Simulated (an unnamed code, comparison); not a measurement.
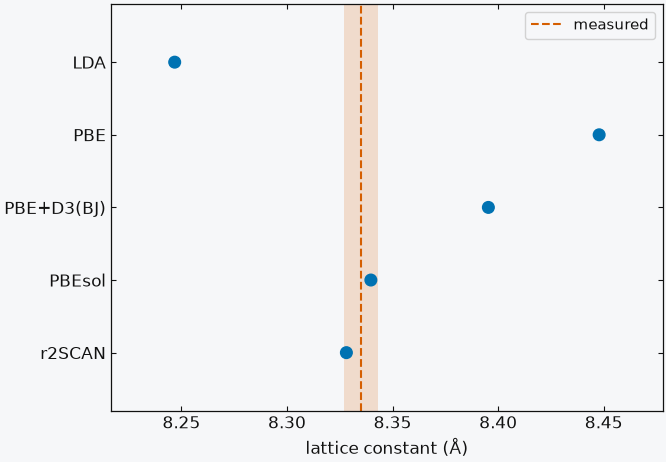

Figure. Lattice constant a (Fd-3m, standard setting) by several levels of theory beside the measured value for ZnGa₂O₄ (cubic spinel), space group Fd-3m (No. 227). The band shows the stated uncertainty of the measurement.

The measurement: x-ray diffraction; solid-state synthesised powder, outside the pressure cell.

Settings: LDA: 420 eV, k mesh 6×6×6, own relaxed cell; PBE: 420 eV, k mesh 6×6×6, own relaxed cell; PBE+D3(BJ): 420 eV, k mesh 6×6×6, own relaxed cell; PBEsol: 420 eV, k mesh 6×6×6, own relaxed cell; r2SCAN: 500 eV, k mesh 6×6×6, own relaxed cell.

The measured value is 8.335 ± 0.008 Å. Within the uncertainty of the measurement: PBEsol; r2SCAN. From nearest to farthest: PBEsol 8.340 (+0.1 %); r2SCAN 8.328 (−0.1 %); PBE+D3(BJ) 8.395 (+0.7 %); LDA 8.247 (−1.1 %); PBE 8.448 (+1.4 %) (values in Å). The measurement lies within the span of the levels: LDA falls short and PBE overshoots, the usual pattern of over- and underbinding.

Computed with the unnamed code: density functional and related methods for the ideal system with static nuclei, beside a published experiment.

Keep in mind: about the measurement: slight cation inversion possible, not determinable; trace Ga2O3 and ZnO impurities; about the measurement and the calculation: same cubic cell parameter of the same spinel phase, static cell against measured powder; runs made as convergence tests (coarser mesh, lower cutoff, thinner slab) are left out here.

Notes kept with the whole set of runs made for this paper; some concern runs or levels that aren't shown here:
- The levels marked 'coarse k mesh' or 'cutoff lowered' are unconverged on purpose, to show what the saving costs.
- Finished on this crystal but giving none of the quantities compared: dielectric-dependent PBE0, Hartree-Fock.

Wall times with 14 atoms in the input, where recorded: PBEsol single point, 1.7 s on 4 threads; PBE single point (2 runs), 1.8 to 3.7 s each on 2 to 4 threads; PBE cell relaxation (5 runs), 3.3 to 28 s each on 2 to 4 threads; PBEsol cell relaxation (2 runs), 7.4 to 14 s each on 4 threads; PBE+D3(BJ) cell relaxation, 20 s on 4 threads; LDA cell relaxation, 25 s on 4 threads; r2SCAN cell relaxation, 30 s on 4 threads. They ran on Arm Neoverse V1 or Arm Neoverse V2. The times give a sense of scale, and aren't a controlled comparison. The hosts were shared, and the unnamed code was a development build.
